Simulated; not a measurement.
## InSe: Wannier-function calculation (part 2 of 2)

The same run, continued: InSe (R3m, 4 atoms in the cell); maximally localised Wannier functions of r2SCAN bands, plane waves, PAW, no spin polarisation; cutoff 500 eV, 6×6×6 k-mesh, fixed occupations. The structure derives from an entry of the Crystallography Open Database. The geometry comes from this level: r2scan-rvv10. It belongs to a series of runs on one base structure; here: all s p, disentangled.

Geometry of the input (Å; fractional positions):
```
2.0106  1.1608  8.4107
-2.0106  1.1608  8.4107
0.0000  -2.3216  8.4107
In 0.0005  0.0005  0.0005
In 0.1109  0.1109  0.1109
Se 0.6170  0.6170  0.6170
Se 0.8277  0.8277  0.8277
```

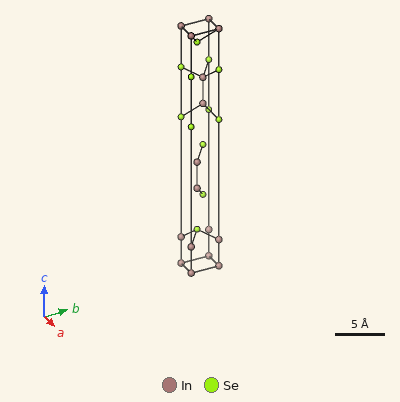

**Figure 1.** The structure (ball-and-stick view of the cell 3 times as large as that of the calculation, set on its symmetry axes, seen slightly off an axis). An atom can appear more than once, as a periodic image.

## Output, continued
```
  k-point 31: bands = ["-41.2651", "-41.2651", "-41.2619", "-41.2619", "-41.2358", "-41.2358", "-41.2338", "-41.2338", "-41.2239", "-41.2223", "-8.3949", "-8.1972", "-8.1972", "-8.1076", "-8.1076", "-8.0931", "-8.0931", "-7.9002", "-7.9002", "-7.8978", "-6.8738", "-6.7789", "0.8647", "2.6519", "5.5054", "5.5054", "5.7476", "5.7476", "6.9768", "7.7988", "9.5387", "11.5329", "11.5329", "13.0187", "13.0187", "13.2431", "15.4028", "16.1955", "16.1955", "16.2654", "17.1119", "17.4751", "17.6373", "17.6373", "18.3545"]
Wannier search: line search 1 of at most 3000: gauge-dependent spread (as the search counts it) 10.4689224 Å², largest recent change 8.1e0 Å² and fall left 4.5e-2 Å² against conv_tol 1.0e-8 Å², 0 stops escaped
```

## File rho_z.tsv
```
# z_ang	rho[e/angstrom^3]
# format = dft-planar-average/11
# lattice	2.010557895	1.160796142	8.410665999
# lattice	-2.010557895	1.160796142	8.410665999
# lattice	0.000000000	-2.321592284	8.410665999
# sites	4
# site	49	0.000000000	0.000000000	0.012039647
# site	49	0.000000000	0.000000000	2.797481602
# site	34	0.000000000	0.000000000	15.567085173
# site	34	0.000000000	0.000000000	20.884382462
0.000000	6.833864e-1
0.290840	6.905073e-1
0.581680	6.744287e-1
0.872520	6.273254e-1
1.163360	5.516885e-1
1.454200	4.586804e-1
1.745040	3.628801e-1
2.035880	2.772256e-1
2.326720	2.096918e-1
2.617560	1.630911e-1
2.908400	1.366743e-1
3.199240	1.269777e-1
3.490080	1.311165e-1
3.780919	1.508826e-1
4.071759	1.937709e-1
4.362599	2.721115e-1
4.653439	3.934417e-1
4.944279	5.378539e-1
5.235119	6.494927e-1
5.525959	6.757078e-1
5.816799	6.242163e-1
6.107639	5.641841e-1
6.398479	5.654962e-1
6.689319	6.428385e-1
6.980159	7.465304e-1
7.270999	8.037656e-1
7.561839	7.844481e-1
7.852679	7.246117e-1
8.143519	6.796859e-1
8.434359	6.711855e-1
```

## File v_z.tsv
```
# z_ang	v_es[eV]	v_tot[eV]
# format = dft-planar-average/11
# xc	r2scan
# density_cutoff_ev	2000
# datasets	In=:simpson_from_first_knot:soft:shift=0	Se=:simpson_from_first_knot:soft:shift=0
# lattice	2.010557895	1.160796142	8.410665999
# lattice	-2.010557895	1.160796142	8.410665999
# lattice	0.000000000	-2.321592284	8.410665999
# sites	4
# site	49	0.000000000	0.000000000	0.012039647
# site	49	0.000000000	0.000000000	2.797481602
# site	34	0.000000000	0.000000000	15.567085173
# site	34	0.000000000	0.000000000	20.884382462
0.000000	1.242642e0	-1.012920e1
0.290840	1.320218e0	-9.866958e0
0.581680	1.687275e0	-9.213938e0
0.872520	2.254085e0	-8.268508e0
1.163360	2.921838e0	-7.148344e0
1.454200	3.676538e0	-5.880040e0
1.745040	4.533683e0	-4.484186e0
2.035880	5.455131e0	-3.029418e0
2.326720	6.359855e0	-1.650800e0
2.617560	7.151636e0	-5.138943e-1
2.908400	7.748954e0	2.934649e-1
3.199240	8.098983e0	7.276866e-1
3.490080	8.219550e0	8.351153e-1
3.780919	8.206083e0	7.194609e-1
4.071759	8.149342e0	4.784461e-1
4.362599	8.053562e0	1.454529e-1
4.653439	7.863442e0	-3.391098e-1
4.944279	7.516380e0	-9.914430e-1
5.235119	7.035912e0	-1.775852e0
5.525959	6.524834e0	-2.615910e0
5.816799	6.054662e0	-3.403759e0
6.107639	5.613428e0	-4.150688e0
6.398479	5.129581e0	-4.924875e0
6.689319	4.581716e0	-5.761049e0
6.980159	4.030475e0	-6.599123e0
7.270999	3.510924e0	-7.356141e0
7.561839	2.993423e0	-8.100265e0
7.852679	2.445871e0	-8.838077e0
8.143519	1.896156e0	-9.489026e0
8.434359	1.457222e0	-9.972108e0
```

## File wannier.spreads.toml
```
omega_i_ang2 = 23.307502335447907
omega_d_ang2 = 0.034387131613139665
omega_od_ang2 = 3.8017227837844723
omega_total_ang2 = 27.143612250845518
least_projectability = 0.00899643769107643
b_vectors_match_mmn = true
n_iter = 35
converged = true
rejected_fitted_steps = 0
dis_converged = true
dis_n_iter = 5513
dis_n_moved = 0
dis_level_miss = 0.005860616578990109

[[wannier]]
r = [-0.0000000012100193128963441, 0.0000000003142255440065661, -0.16266672435278168]
spread = 0.7083749958052189

[[wannier]]
r = [0.4842066575204747, 0.27955678031491565, 21.106212736228674]
spread = 1.3615317756714944

[[wannier]]
r = [-0.00000002684247085325052, -0.5591136006189366, 21.106212799349013]
spread = 1.3615318868194777

[[wannier]]
r = [-0.48420652013448734, 0.2795568215740179, 21.106212873600825]
spread = 1.3615319519378772

[[wannier]]
r = [0.00000007341633066170664, 0.000000018157825334232345, 16.085910298734483]
spread = 1.3835857521692105

[[wannier]]
r = [-0.4839481522425642, 0.27940772460731844, 15.357329979640987]
spread = 1.4072016518603903

[[wannier]]
r = [-0.00000009957393884804309, -0.5588152287039364, 15.357329964705537]
spread = 1.407201728539917

[[wannier]]
r = [0.48394817740670615, 0.279407485717791, 15.357329934890563]
spread = 1.4072018634377343

[[wannier]]
r = [-0.00000011154557313756585, -0.0000000026547942976286012, 20.36550245599043]
spread = 1.4213147536594875

[[wannier]]
r = [-0.00000002773457628121982, 0.8505909807241296, 0.03210714479358623]
spread = 2.136911510844397

[[wannier]]
r = [0.7366334097848779, -0.4252954854322539, 0.032107143763102794]
spread = 2.1369115147335638

[[wannier]]
r = [-0.736633376889976, -0.42529549899700614, 0.032107150975374726]
spread = 2.136911546556825

[[wannier]]
r = [0.6967014888543781, -0.40224082214957696, 2.8478758769635135]
spread = 2.2177644685641216

[[wannier]]
r = [0.00000004801180783310146, 0.8044815577902983, 2.847875903524375]
spread = 2.217764594642299

[[wannier]]
r = [-0.6967014686721634, -0.40224073626738155, 2.8478759571116163]
spread = 2.2177646084118745

[[wannier]]
r = [-0.00000007297704342222745, 0.0000000040855397064331125, 1.5574511283971897]
spread = 2.2601076471973602

[[curvature_check]]
after_line_search = 19
omega_tilde_before_ang2 = 5.791674720770054
krylov_steps = 56
lowest_ritz_value_ang2 = -3.1344485277149796
residual_ang2 = 3.538093241537132e-17
settled = true
first_negative_step = 3
curvature_along_ang2 = -2.5973723097521972
angle_rad = 0.8759229280723242
omega_tilde_after_ang2 = 4.493300595484145
outcome = "escaped"

[[curvature_check]]
after_line_search = 35
omega_tilde_before_ang2 = 3.836109915397612
krylov_steps = 34
lowest_ritz_value_ang2 = 0.5548345558591093
residual_ang2 = 1.940664136059453e-9
settled = true
outcome = "no-negative-curvature"
```

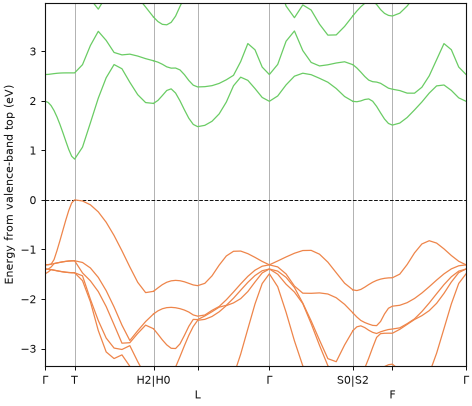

**Figure 2.** Band structure along Γ–T–H2|H0–L–Γ–S0|S2–F–Γ, with energies from the valence-band top. There is a gap of 0.82 eV on this path, direct, at T.

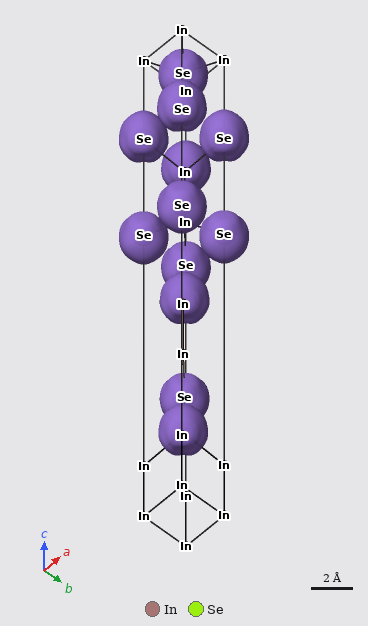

**Figure 3.** Isosurface of the ELF at 0.7 (purple), seen at an oblique angle. Core shells and regions of very low density are left out. Sticks mark near contacts. The outline is the cell set on symmetry axes. Values along some short contacts: In–Se (2.64 Å): the ELF is about 0.55 at the midpoint. In–In (2.79 Å): the ELF is about 0.60 at the midpoint. The fields are those of the smooth PAW valence density.

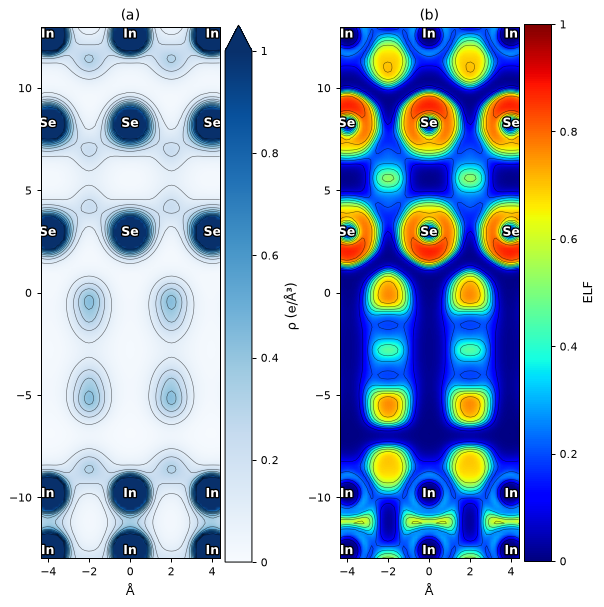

**Figure 4.** (a) valence pseudo-density; (b) ELF on the (010) plane of the conventional cell. In–In (2.79 Å): ρ at the midpoint is about 0.35 e/Å³; the ELF is about 0.60 at the midpoint. Away from the nuclei the density in this plane falls to 0.007 e/Å³ at its lowest.

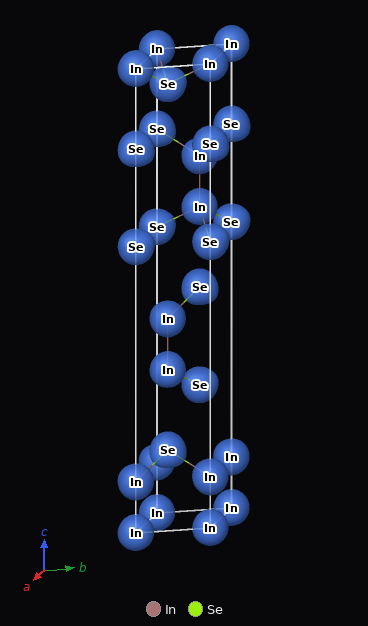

**Figure 5.** Isosurface of the valence pseudo-density at 0.6 e/Å³ (blue), seen slightly off an axis. Sticks mark near contacts. The outline is the cell set on symmetry axes. At this value the density breaks into separate islands; it holds about 75 % of the electrons treated as valence (semicore included). It is pinched off along the In–Se (2.64 Å) and In–In (2.79 Å) contacts. On the grid the lowest density along these lines, outside the cores, is 0.39 e/Å³ (In–Se, 2.64 Å) and 0.35 e/Å³ (In–In, 2.79 Å).

Timing: the run behind this (4 atoms in its input) needed 78 s of wall time on 4 threads of Arm Neoverse V2, with a peak memory of 1.2 GiB. The command was `dft run input.yaml --threads 4 --pin off --max-ram 3686MiB --backend cpu --events-out ev --progress --plain --runs-dir out`. The host was shared, and the program was a development build.
